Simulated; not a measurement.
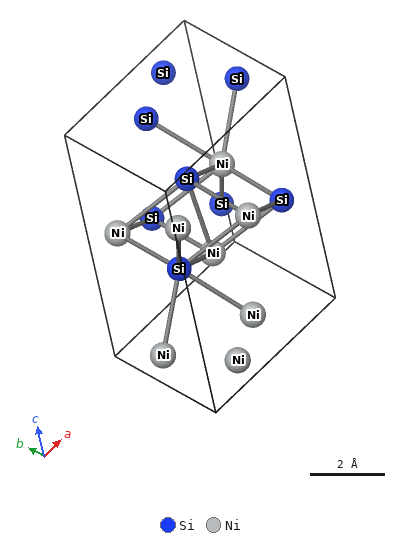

The starting structure (ball-and-stick view of the cell of the calculation, seen slightly off an axis). An atom can appear more than once, as a periodic image. Near neighbours in the periodic cell (some may lie outside the picture): Si has 7 Ni at 2.33 to 2.42 Å; Ni has 7 Si at 2.33 to 2.42 Å.

## Run report: NiSi, geometry relaxation (part 1 of 2)

The run: geometry relaxation of NiSi (P2₁3, 16 atoms in the cell). Method and program: DFT r2SCAN, scalar-relativistic, plane waves, PAW, no spin polarisation.

The structure derives from an entry of the Crystallography Open Database. It belongs to a series of runs on one base structure; here: 0 of 8 Si sites taken by C, cell and atoms relaxed.

**Output**
```
Engine: dft, x86_64-unknown-linux-gnu
Pseudopotentials: kind: paw
Pseudopotential: Si, paw, valence charge 4, recommended cutoff 500 eV (meta_gga), Si.paw
Pseudopotential: Ni, paw, valence charge 18, recommended cutoff 500 eV (meta_gga), Ni.paw
Functional definition: r2SCAN
  parameter k0 = 0.174
  parameter k1 = 0.065
  parameter a1 = 4.9479
  exchange = r2scan_x(k0 = k0, k1 = k1, a1 = a1)
  correlation = r2scan_c
Crystal: 16 atoms, lattice volume = 178.008 Å³
Basis set: ecut = 500 eV, 4573 PW (Γ), exchange–correlation on 192×192×192 points (64 copies of the dense FFT grid, shifted against one another)
Bands: 106, of which v1, the nominal top of the filled ones, is band 88 counted from 1 (87 counted from 0)
Symmetry: 24 space group operations
Space group: P213 (ITA 198), of the structure as read, at distance tolerance 5.6e-5 Å
k-points: 35 of 512 (time reversal used)
Non-local potential: Si, projectors of the file, l = 0: 2, l = 1: 2, l = 2: 2
Non-local potential: Ni, projectors of the file, l = 0: 3, l = 1: 2, l = 2: 3, l = 3: 1
PAW form: soft (Blöchl's): semilocal exchange-correlation on the pseudo side does not see the compensation charge
PAW frozen core: Si, regenerated for the run's functional (the file was generated under x = pbe(κ = 0.804, μ = 0.2195149727645171), c = pbe(β = 0.06672455060314922))
PAW frozen core: Ni, regenerated for the run's functional (the file was generated under x = pbe(κ = 0.804, μ = 0.2195149727645171), c = pbe(β = 0.06672455060314922))
PAW one-centre angular grid: Si, 302 points (default); XC on 160 Gauss nodes
PAW one-centre angular grid: Ni, 590 points (default); XC on 160 Gauss nodes
Initial density: superposition of atomic densities (neutral atoms: chi_scale 0, normalization atom), corrected by the library's trained network
Initial wavefunctions: pseudopotential atomic-orbital guess
Functional: x = r2scan, c = r2scan; τ floored in thin density (d = 2e-4 eV/Å³)
SCF iter   1: F=—  HF=-51880.261798 eV  |F-HF|=—  |Δ(HF+E_count)|=         —  Δρ=2.82e-2  dr2=1.14e0  dr2_τ=4.84e-1  ethr=1.77e-3  ⟨swp⟩=6.2  Hψ=14569  notcnv=0  defer=53
preconditioner: auto → Kerker (q_TF=auto, 2.723 Å⁻¹)  [metal: Δε(μ)=0.068 eV  Ē_g=7.726 eV  σ=0.100 eV  W_gap=0.36  n_scr=58 (ndim 8)  ℏωp=29.5 eV  f_vac=0.000  D(μ)=4.20/eV (n_scr^D=26)]
SCF iter   2: F=—  HF=-51880.828534 eV  |F-HF|=—  |Δ(HF+E_count)|=   5.67e-1  Δρ=1.87e-2  dr2=3.08e-1  dr2_τ=6.19e-3  ethr=6.50e-4  ⟨swp⟩=3.0  Hψ=6758  notcnv=0  defer=372
SCF iter   3: F=—  HF=-51880.760352 eV  |F-HF|=—  |Δ(HF+E_count)|=   6.82e-2  Δρ=8.25e-3  dr2=1.05e-1  dr2_τ=2.47e-4  ethr=1.75e-4  ⟨swp⟩=2.5  Hψ=6590  notcnv=0  defer=372
SCF iter   4: F=—  HF=-51880.745860 eV  |F-HF|=—  |Δ(HF+E_count)|=   1.45e-2  Δρ=2.20e-3  dr2=5.51e-3  dr2_τ=9.24e-5  ethr=5.99e-5  ⟨swp⟩=1.8  Hψ=4375  notcnv=0  defer=367
SCF iter   5: F=—  HF=-51880.745637 eV  |F-HF|=—  |Δ(HF+E_count)|=   2.22e-4  Δρ=8.58e-4  dr2=8.89e-4  dr2_τ=2.24e-5  ethr=3.13e-6  ⟨swp⟩=2.0  Hψ=6547  notcnv=0  defer=366
SCF iter   6: F=—  HF=-51880.745548 eV  |F-HF|=—  |Δ(HF+E_count)|=   8.96e-5  Δρ=6.73e-4  dr2=4.10e-4  dr2_τ=2.35e-6  ethr=5.05e-7  ⟨swp⟩=2.0  Hψ=5335  notcnv=0  defer=366
SCF iter   7: F=—  HF=-51880.745568 eV  |F-HF|=—  |Δ(HF+E_count)|=   1.99e-5  Δρ=1.72e-4  dr2=2.52e-5  dr2_τ=2.33e-7  ethr=2.33e-7  ⟨swp⟩=2.4  Hψ=5361  notcnv=0  defer=366
SCF iter   8: F=—  HF=-51880.745502 eV  |F-HF|=—  |Δ(HF+E_count)|=   6.61e-5  Δρ=4.64e-5  dr2=2.51e-6  dr2_τ=1.87e-8  ethr=1.43e-8  ⟨swp⟩=2.3  Hψ=6076  notcnv=0  defer=366
SCF iter   9: F=—  HF=-51880.745502 eV  |F-HF|=—  |Δ(HF+E_count)|=   5.36e-8  Δρ=1.82e-5  dr2=3.33e-7  dr2_τ=2.22e-9  ethr=1.43e-9  ⟨swp⟩=2.1  Hψ=5381  notcnv=0  defer=366
SCF iter  10: F=-51880.745502 eV  HF=-51880.745502 eV  |F-HF|=4.25e-9  |Δ(HF+E_count)|=   7.37e-9  Δρ=2.39e-6  dr2=7.81e-9  dr2_τ=2.64e-11  ethr=5.68e-11  ⟨swp⟩=10.9  Hψ=18768  notcnv=0
SCF 1 converged in 10 iterations: F = -51880.745502 eV  dr2 = 7.81e-9
  greatest PAW one-centre occupation: 1.001 electrons in one spin orbital (limit 2), on the Ni atom at site 13 (counted from 0), in its partial waves of l = 1
relax step   1: F+E_penalty+E_count = -51880.74550177 eV  Δ(F+E_penalty+E_count) = +0.000e0 eV  max|allowed force component| = 4.544e-4 eV/Å  Δτ_max = 0.0000 Å  P = -0.007 GPa  Ω = 178.008 Å³  (10 SCF iters, dr2 threshold 1.00e-7 eV, accepted)
Initial density: handed on by an earlier stage of this run
Initial wavefunctions: pseudopotential atomic-orbital guess (no wavefunctions were taken with the density)
iter 1 solved again at ethr=3.19e-7 eV; its pass at ethr=3.10e-3 eV (dr2=5.61e-4 eV) is discarded
SCF iter   1: F=—  HF=-51880.745570 eV  |F-HF|=—  |Δ(HF+E_count)|=         —  Δρ=2.14e-6  dr2=6.42e-9  dr2_τ=6.93e-11  ethr=3.19e-7  ⟨swp⟩=3.1  Hψ=25367  notcnv=0
eigensolver tolerance schedule: the retry pair's looser diagonalisation over-reported the residual by 87404.49 of it (diagonalisation noise at an unbounded share of the residual, at the tolerance the schedule requests for it); recorded, not acted on — ethr = c·dr2/N_el stays at c = 1.0e-1
preconditioner: auto → Kerker (q_TF=auto, 2.723 Å⁻¹)  [metal: Δε(μ)=0.049 eV  Ē_g=7.624 eV  σ=0.100 eV  W_gap=0.27  n_scr=58 (ndim 8)  ℏωp=29.5 eV  f_vac=0.000  D(μ)=4.66/eV (n_scr^D=26)]
SCF iter   2: F=—  HF=-51880.745502 eV  |F-HF|=—  |Δ(HF+E_count)|=   6.82e-5  Δρ=2.49e-6  dr2=6.06e-9  dr2_τ=7.94e-11  ethr=3.65e-12  ⟨swp⟩=4.0  Hψ=11473  notcnv=0
SCF iter   3: F=-51880.745502 eV  HF=-51880.745502 eV  |F-HF|=4.37e-11  |Δ(HF+E_count)|=   1.57e-9  Δρ=7.34e-7  dr2=8.47e-10  dr2_τ=3.20e-11  ethr=1.00e-12  ⟨swp⟩=6.1  Hψ=17703  notcnv=0
SCF 2 converged in 3 iterations: F = -51880.745502 eV  dr2 = 8.47e-10
  greatest PAW one-centre occupation: 1.001 electrons in one spin orbital (limit 2), on the Ni atom at site 15 (counted from 0), in its partial waves of l = 1
relax step   2: F+E_penalty+E_count = -51880.74550178 eV  Δ(F+E_penalty+E_count) = -4.264e-9 eV  max|allowed force component| = 4.535e-4 eV/Å  Δτ_max = 0.0000 Å  P = -0.007 GPa  Ω = 178.008 Å³  stress off target by 6.90e-3 GPa  SCF on the basis re-selected at this cell (its energy is not comparable with the rows above)  (3 SCF iters)
```

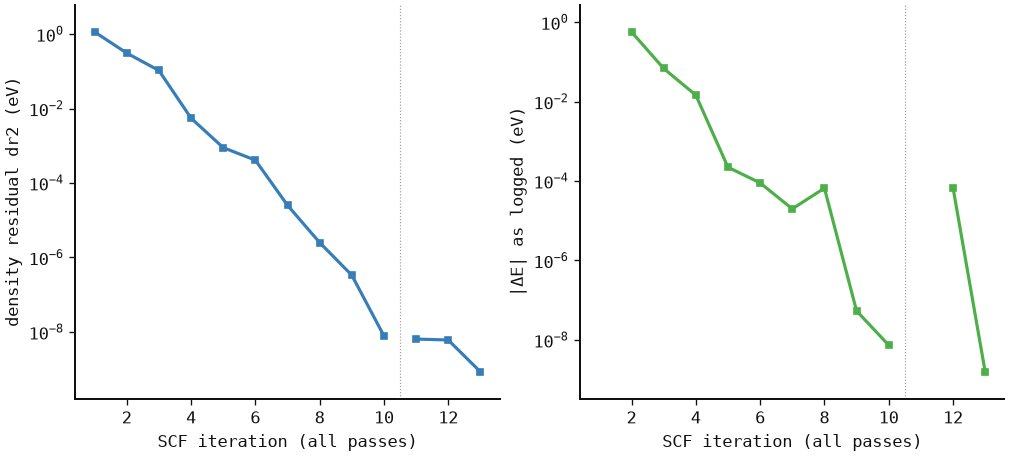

Convergence of the self-consistent field: density residual dr2 and size of the energy change against the SCF iteration. The dotted lines part the SCF passes of the relaxation: geometry steps, rejected trials and re-solves on a re-selected basis. The passes take 10 and 3 iterations.

```
basis re-selected at this cell: Δ(F+E_penalty+E_count) = -4.264e-9 eV, ΔP = -0.000 GPa vs the last step (what re-selecting the basis moved, of the pressure what is left beyond the Pulay correction that the steps carried, after the strain that the cell walked since its last selection, with what the two solves' SCF thresholds leave and, on support functions, any second-order correction that the steps lacked; it is no measure of the basis error at this ecutwfc). This SCF's stress stands 6.90e-3 GPa from its target on what of the cell is left free (relax.cell.stress_tol is 1.50e-1 GPa) and its largest allowed force component is 4.53e-4 eV/Å (relax.f_tol is 1.50e-2 eV/Å): within both
SCF converged after 3 iterations
Free energy (F): -51880.745502 eV
Harris-Foulkes:  -51880.745502 eV  (|F-HF|=4.37e-11)
Internal energy: -51880.722188 eV  (E = F + TS)
E sigma→0 (E₀):  -51880.733845 eV
Entropy (-TS):   -0.023314 eV (-1.457 meV/atom)
Fermi energy:    16.965690 eV
--- Per-component energies (eV) ---
  E_band       = -2496.291313
  E_kinetic    = 2637.476989
  E_local      = -34430.522200  (includes V_loc(G=0)·N_el)
  E_nonlocal   = 5327.670527
  E_hartree    = 14896.345408
  E_xc         = -1063.050131
  E_vxc        = -1370.040324  (∫ρ·V_xc dr)
  E_paw        = -17329.121326  (= ΣΔE_a)
  E_vpaw       = -4543.121246  (= ΣTr[D̂ρ^β])
  E_aug_tail   = 0.001932  (compensation charges beyond the density's cutoff)
  E_vtau       = 89.557478  (kinetic-family band-sum trace: ∫τ·v_τ [+ j·A + Jᵃ·Aᵃ] dr)
  E_ewald      = -21916.511374
  E_core_change = -3.012013  (= ΣΔE_core)
  E_smearing   = -0.023314  (= −TS)
  E_closure    = 0.000000  (closes the sum)
  Σ components = -51880.745502   (vs F -51880.745502, Δ=0.00e0)
--- Forces (eV/Å), atoms counted from 1 ---
  atom   1  Si    -0.00001749    -0.00001749    -0.00001749
  atom   2  Si    -0.00001749    -0.00001749    -0.00001749
  atom   3  Si     0.00001749     0.00001749    -0.00001749
  atom   4  Si     0.00001749     0.00001749    -0.00001749
  atom   5  Si    -0.00001749     0.00001749     0.00001749
  atom   6  Si    -0.00001749     0.00001749     0.00001749
  atom   7  Si     0.00001749    -0.00001749     0.00001749
  atom   8  Si     0.00001749    -0.00001749     0.00001749
  atom   9  Ni    -0.00045350    -0.00045350    -0.00045350
  atom  10  Ni    -0.00045350    -0.00045350    -0.00045350
  atom  11  Ni     0.00045350     0.00045350    -0.00045350
  atom  12  Ni     0.00045350     0.00045350    -0.00045350
  atom  13  Ni    -0.00045350     0.00045350     0.00045350
  atom  14  Ni    -0.00045350     0.00045350     0.00045350
  atom  15  Ni     0.00045350    -0.00045350     0.00045350
  atom  16  Ni     0.00045350    -0.00045350     0.00045350
  max |Σ_I F_I| component: 9.02e-17 eV/Å
--- Stress (GPa, compression-positive) ---
       -0.006900       0.000000      -0.000000
        0.000000      -0.006900       0.000000
       -0.000000       0.000000      -0.006900
  P = ⅓ Tr σ = -0.0069 GPa (-0.069 kbar)
--- Band table (eV; the first three rows and the last of 35) ---
  k-point 0: bands = ["-91.0126", "-91.0082", "-91.0082", "-91.0082", "-91.0082", "-91.0068", "-91.0068", "-91.0068", "-50.0507", "-50.0507", "-50.0507", "-50.0454", "-50.0454", "-50.0454", "-50.0454", "-50.0277", "-49.9159", "-49.9159", "-49.9159", "-49.9137", "-49.9137", "-49.9137", "-49.9137", "-49.8946", "-49.8946", "-49.8863", "-49.8863", "-49.8863", "-49.8850", "-49.8850", "-49.8850", "-49.8850", "1.6881", "6.1593", "6.1593", "6.1593", "6.1593", "7.5189", "7.5189", "7.5189", "8.6089", "8.6089", "8.6089", "8.6089", "10.1170", "10.1170", "10.1170", "11.9258", "11.9258", "11.9258", "12.5561", "12.5561", "12.5654", "12.5654", "12.5654", "12.5654", "12.5709", "12.8332", "12.8332", "12.8332", "12.8332", "12.9093", "12.9093", "12.9093", "13.2960", "13.2960", "13.2960", "14.0860", "14.0860", "14.0860", "14.0860", "14.1162", "14.1162", "14.1162", "14.1162", "14.4367", "14.4367", "14.4367", "14.5347", "14.5347", "15.0066", "15.0066", "15.0066", "15.0066", "15.2064", "15.2064", "15.2064", "18.1278", "18.1278", "18.1278", "18.3641", "18.3641", "19.0439", "19.0439", "19.0439", "20.6550", "21.6142", "21.6142", "21.6142", "21.6142", "21.7697", "21.7697", "21.7697", "21.7808", "21.7808", "21.7808"]
```

Cost: the r2SCAN cell relaxation behind this (16 atoms in its input) took 2.2 min of wall time on 2 threads of Intel Xeon Platinum 8488C (Sapphire Rapids), with a peak memory of 1.3 GiB. The command was `dft run input.yaml --threads 2 --pin off --max-ram 5120MiB --backend cpu --events-out ev --progress --plain --runs-dir out`. The host was shared, so the time is rough. The program was a development build.
